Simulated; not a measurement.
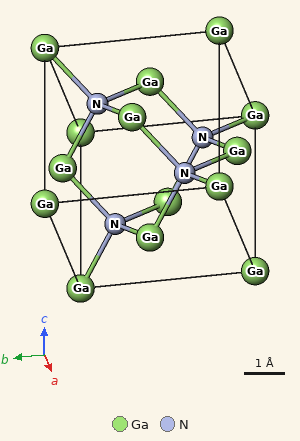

Phonons of a crystal of GaN relaxed at 12 GPa, at the zone centre. A ball-and-stick model of the conventional cell (4 times the calculation's cell), seen from a free direction. Lengths and directions refer to the drawn axes.

Theory: DFT PBE, scalar-relativistic, plane waves, PAW.

The input:
```yaml
crystal:
  lattice:
    - [0.0, 2.22852214, 2.22852214]
    - [2.22852214, 0.0, 2.22852214]
    - [2.22852214, 2.22852214, 0.0]
  atoms:
    - { symbol: Ga, position: [0.0, 0.0, 0.0] }
    - { symbol: "N", position: [0.75, 0.75, 0.75] }
basis:
  ecutwfc: 420
kpoints:
  mp_grid: { grid: [10, 10, 10] }
hamiltonian:
  xc: pbe
scf:
  occupations: { method: fixed }
output:
  eigenvalues: true
phonons:
  method: dfpt
  dielectric: true
  rigid_motions: translations
  eigenvectors: true
```

Run as
```bash
dft run input.yaml --threads 1 --pin off --max-ram 3072MiB --backend cpu --events-out ev --progress --plain --runs-dir out
```

Frequencies are those without the non-analytic (LO–TO) term.

Question: Give the spectrum at this point.

Answer: The calculation's cell holds 2 atoms, so there are 3 optical modes, in 1 level. The optical modes span T₂. No level is unstable.

| level | symmetry | frequency (cm⁻¹) | activity |
| --- | --- | --- | --- |
| 1 | T₂ | 566 | infrared- and Raman-active |

The modes drawn as arrows (one member of each degenerate set):

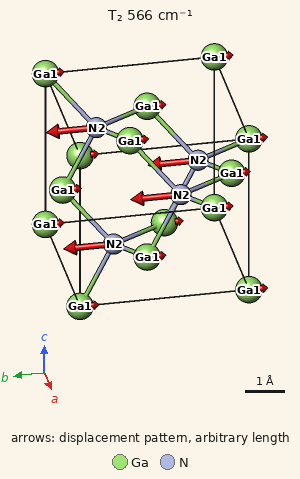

The PBE phonon run behind this needed 1.8 min of wall time on one thread of AMD EPYC (Zen 3), with a peak memory of 0.56 GiB. The host was shared with other jobs. The program was a development build.
